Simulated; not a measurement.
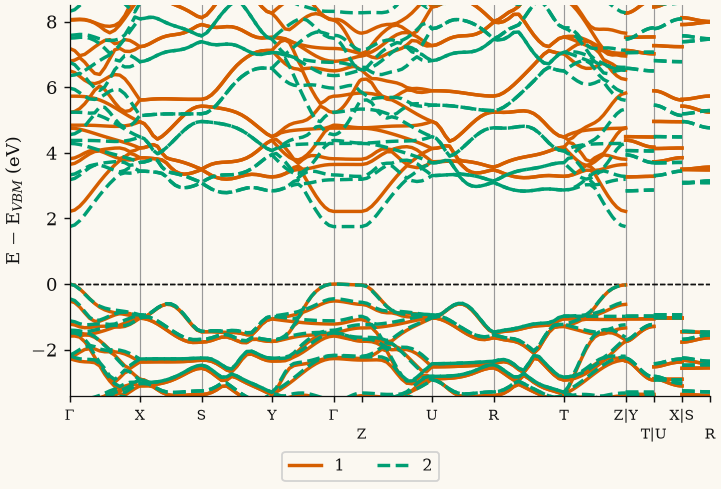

Band structures of ZrNBr, space group Pmmn, 6 atoms in the cell (a = 3.62 Å, b = 4.12 Å, c = 9.02 Å, α = 90.00°, β = 90.00°, γ = 90.00°), by two methods on the same cell. Each is counted from its own valence-band top.

Question: Which curve is which? The methods: PBEsol, r2SCAN.

Answer: 1 is r2SCAN; 2 is PBEsol. r2SCAN gives a gap of 2.21 eV along the path and PBEsol gives a gap of 1.75 eV along the path.

Settings. r2SCAN: built-in PAW, no spin polarisation, no spin-orbit coupling, 7×7×3 k mesh, 500 eV cutoff, Fermi-Dirac smearing of 0.05 eV. PBEsol: built-in PAW, no spin polarisation, no spin-orbit coupling, 7×7×3 k mesh, 420 eV cutoff, Fermi-Dirac smearing of 0.05 eV.

In reduced coordinates of the cell that was run, X is (0.5, 0, 0), S is (0.5, 0.5, 0), Y is (0, 0.5, 0), Z is (0, 0, 0.5), U is (0.5, 0, 0.5), R is (0.5, 0.5, 0.5) and T is (0, 0.5, 0.5). Spin-orbit coupling is left out, which matters for Br. The PAW data sets were made with another functional. LDA, GGA and most meta-GGA functionals understate gaps. The cell is a database's computed one.

Wall time of the runs with 6 atoms in the input: PBEsol band structure, 39 s on 2 threads of Intel Xeon at 2.5 GHz (Skylake/Cascade Lake); r2SCAN band structure, 42 s on 2 threads of AMD EPYC 7R43 (Zen 3). The times give a sense of scale, and aren't a controlled comparison. The hosts were shared with other jobs. The program was a development build.
